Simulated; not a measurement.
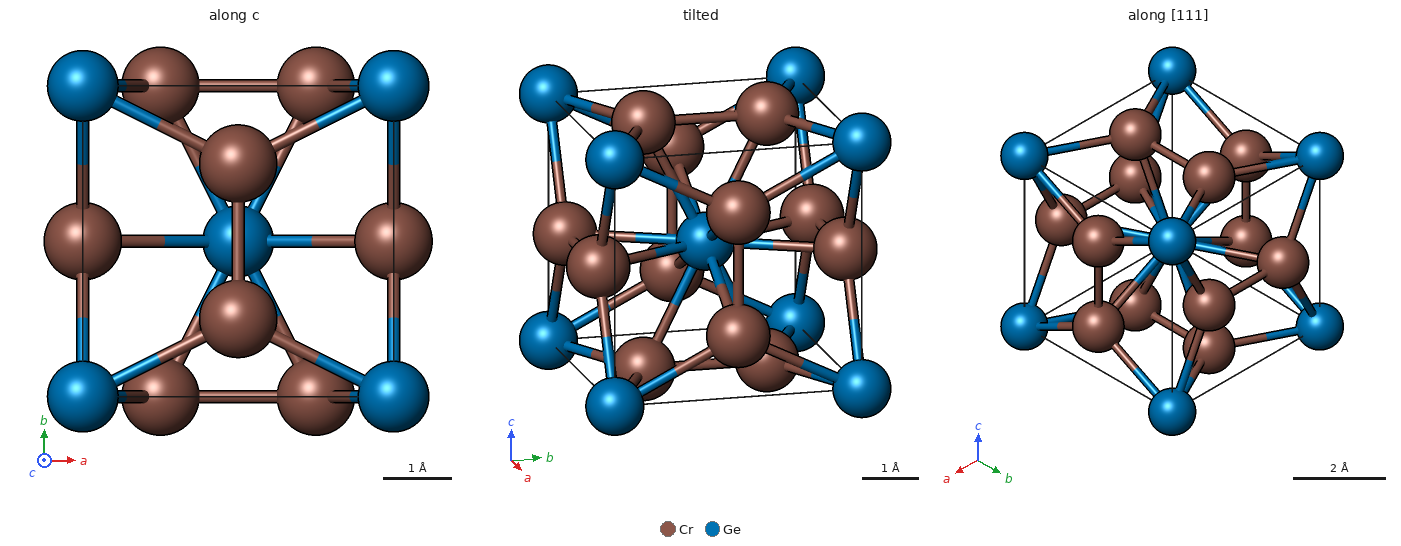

Structure drawing (ball-and-stick), viewed along the c axis, slightly off an axis and along [111]. Lines trace the edges of the conventional unit cell.

Read off the composition.

Cr3Ge. The cell holds 6 Cr, 2 Ge, counting shared atoms by their share.

Identify the Bravais lattice.

Primitive cubic.

Determine the space group.

Pm-3n (No. 223), with Cr on 6c and Ge on 2a.

Structure type?

Cr₃Si (A15) type.

To which atoms is each Ge bonded?

Each Ge has twelve Cr at about 2.6 Å. Some metal-metal contacts may not be counted.

How far does the bonding extend?

The bonds build a three-dimensional framework.

The model was built from a structure listed in the Materials Project. Earlier steps of the study, as a rule a relaxation of our own, may have changed the cell and positions, so they can lie some per cent off the listed ones. It went into a calculation with the program.

Time and hardware: the PBE phonon run behind this took 33 min of wall time on one thread of Intel Xeon at 2.5 GHz (Skylake/Cascade Lake), with a peak memory of 2.3 GiB. The host was shared, so the time is rough. The program was a development build.
